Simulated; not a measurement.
System: Sb, space group I4/mmm (No. 139).

Starting cell:
```xyz
1
Lattice="-1.5050 1.5050 2.4800 1.5050 -1.5050 2.4800 1.5050 1.5050 -2.4800" Properties=species:S:1:pos:R:3 pbc="T T T"
Sb    0.0000    0.0000    0.0000
```

Method: periodic Kohn-Sham DFT of a crystal at fixed atoms, scaled to the stated factor times the given cell; pressure positive in compression. Level: PBEsol.

method frozen-core PAW; relativity scalar; k mesh 19×19×19; occupations Fermi–Dirac; smearing width 0.05 eV; wave cutoff 420 eV; PAW set soft_2.

V(given) is 22.47 Å³/atom.

What does the calculation give for the pressure against V/V(given)? The V/V(given) takes the values 0.940, 0.950, 0.960, 0.975, 0.980, 0.990, 1.000, 1.010, 1.020, 1.025, 1.040, 1.050, 1.060.

The pressure falls from 24.3 GPa at V/V(given) 0.940 to 8.4 GPa at 1.060.

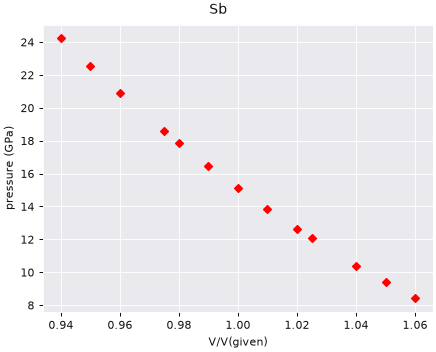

Limits of the calculation: PAW files made with PBE; field gradient without spin-orbit coupling on heavy atoms; no gap: field gradients move with the k mesh; no spin-orbit coupling on heavy atoms; the volumes run don't bracket the minimum of the energy, so any equilibrium value is extrapolated; the atomic fractions, and in a volume scan the shape, are frozen while scaling, which makes layered, chain and framework solids too stiff.

Time and hardware: 11 timed runs behind this needed 8.5 to 17 s of wall time each (median 9.7 s), on one thread of Arm Neoverse V2. Launch command: `dft run input.yaml --threads 1 --pin off --max-ram 3072MiB --backend cpu --events-out ev --progress --plain --runs-dir out`. The hosts were shared with other jobs. The program was a development build.
